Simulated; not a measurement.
Consider this structure.

```yaml
crystal:
  lattice:
    - [3.33686, 0.00000, 0.00000]
    - [0.00000, 3.33686, 0.00000]
    - [0.00000, 0.00000, 11.40693]
  atoms:
    - { symbol: P, position: [0.50000, 0.50000, 0.41651] }
    - { symbol: P, position: [0.00000, 0.50000, 0.16651] }
    - { symbol: Ta, position: [0.00000, 0.00000, 0.49949] }
    - { symbol: Ta, position: [0.50000, 0.00000, 0.24949] }
    - { symbol: P, position: [0.00000, 0.00000, 0.91651] }
    - { symbol: P, position: [0.50000, 0.00000, 0.66651] }
    - { symbol: Ta, position: [0.50000, 0.50000, 0.99949] }
    - { symbol: Ta, position: [0.00000, 0.50000, 0.74949] }
```

Question: What would you see if this were drawn?

Answer: The formula is TaP. The atoms follow space group I4_1md (No. 109); the Bravais lattice is body-centred tetragonal. It has 8 atoms to the cell (4 Ta, 4 P). Around each P lie six Ta in a trigonal prismatic arrangement at 2.53 to 2.54 Å. Each Ta is bonded to six P in a trigonal prismatic arrangement at 2.53 to 2.54 Å. Some metal-metal contacts may not be counted. The bonds build a three-dimensional framework.

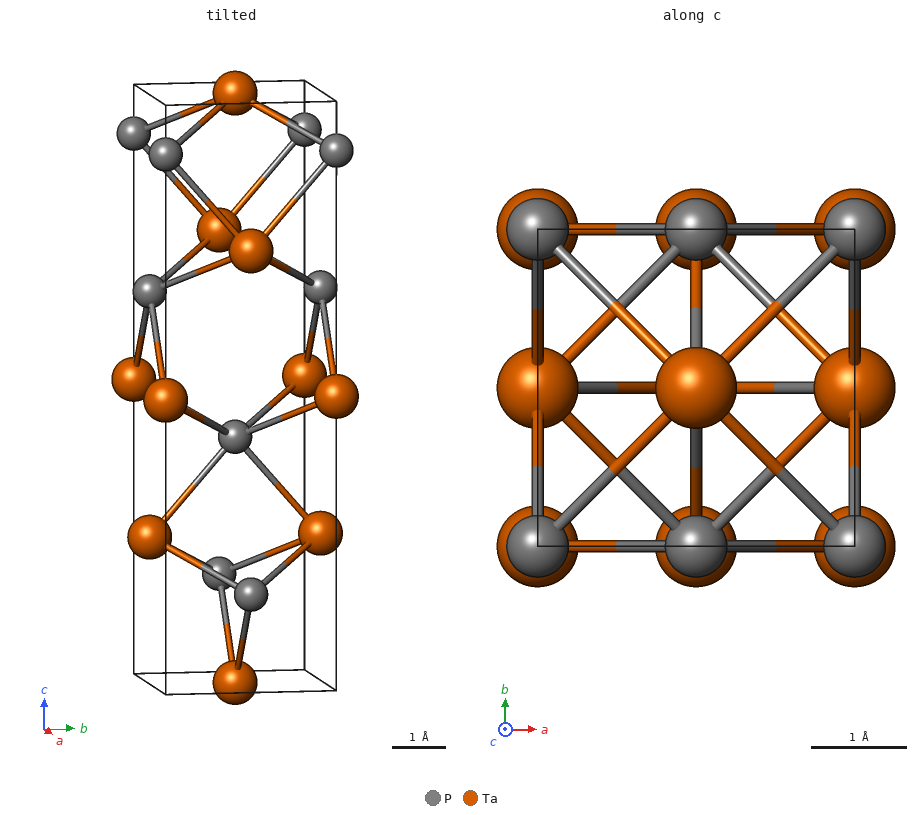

Ball-and-stick drawing of the structure, looking slightly off an axis and along the c axis. The lines enclose the conventional unit cell; boundary atoms appear with their images. Colours: tantalum orange, phosphorus grey.

Provenance: a structure based on an entry of the Materials Project. Earlier steps of the study may have refined or changed the cell and positions. The program was used for an electronic-structure calculation on it.

Timing: the PBE single point behind this (4 atoms in its input) took 12 s on 2 threads of Arm Neoverse V2, with a peak memory of 0.5 GiB. The command was `dft run input.yaml --threads 2 --pin off --max-ram 5632MiB --backend cpu --events-out ev --progress --plain --runs-dir out`. The host was shared, so the time is rough. The program was a development build.
